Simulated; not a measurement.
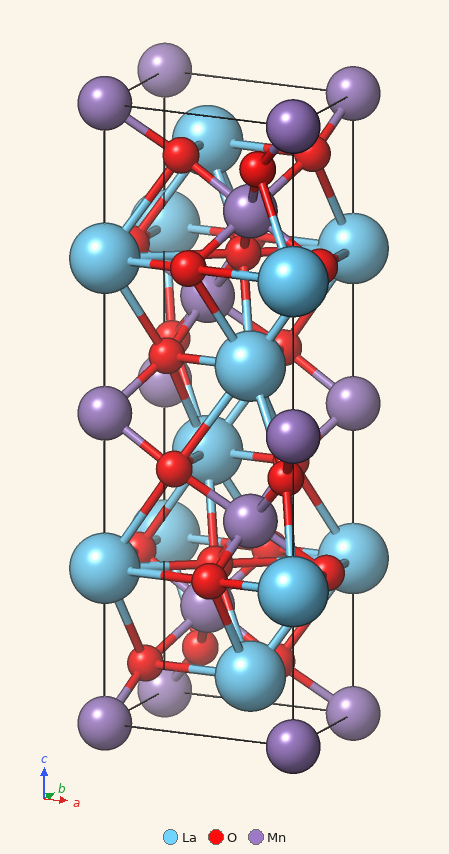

View slightly off an axis, drawn as a ball-and-stick model. The frame is the conventional unit cell; atoms at its boundary are shown with their periodic copies. Cell: a = 5.49 Å, b = 5.49 Å, c = 13.26 Å, α = 90.00°, β = 90.00°, γ = 120.00°.

About the cell: it is a structure as deposited in the Crystallography Open Database, scaled to 99.7 % of the listed volume, and it is unrelaxed. An electronic-structure calculation with the program was run on it.

Question: Characterise what is shown.

Answer: The stoichiometry is LaMnO3. The structure has R-3c (No. 167) symmetry and a rhombohedral (trigonal R) lattice. Counting shared atoms by their share gives 6 La, 6 Mn, 18 O, or 30 atoms. With all contacts inside bonding distance counted, the coordination numbers are La 12, Mn 6 and O 6.

The numbers come from DFT, PAW plane waves, PBE, using plane-wave cutoff 420 eV, k-points about 0.35 Å⁻¹ apart, Fermi-Dirac smearing of 0.1 eV, collinear spins.

Question: Which atoms carry magnetic moments in this run, and how do they order?

Answer: The state reached is ferromagnetic. Sizes: Mn 3.0 μB; net moment 7.4 μB in the run's cell of 10 atoms.

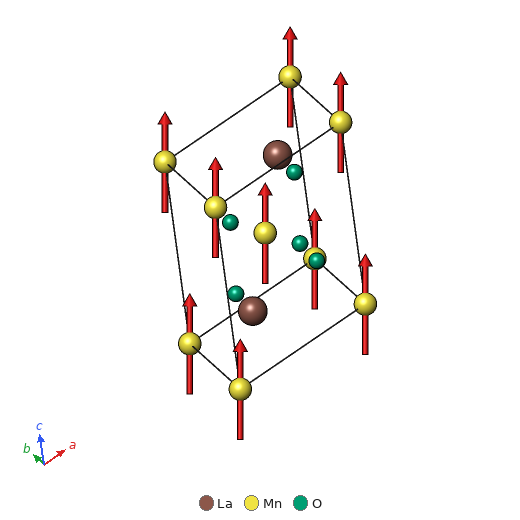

Site moments above 0.25 μB as arrows, small induced ones on non-metal atoms left out (red along the largest or up, blue against, purple across). The run's cell of 10 atoms is drawn, so axes and origin can differ from the first picture.

Question: What is the electronic character?

Answer: No gap: in this calculation bands cross the Fermi level.

Question: Predict the Bader charges.

Answer: La +2.07 e; Mn +1.67 e; O -1.24 e.

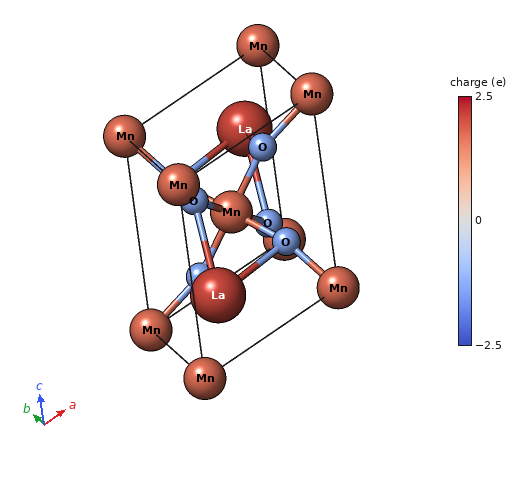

The atoms coloured by those charges. The run's cell of 10 atoms is drawn, so axes and origin can differ from the first picture.

Question: Does the calculation find this structure at rest?

Answer: No. The largest force is 0.03 eV/Å. The pressure is 7.1 GPa, so the cell would expand.

Timing: the run behind this (10 atoms in its input) took 32 s of wall time on 2 threads (processor not recorded). The program was a development build.
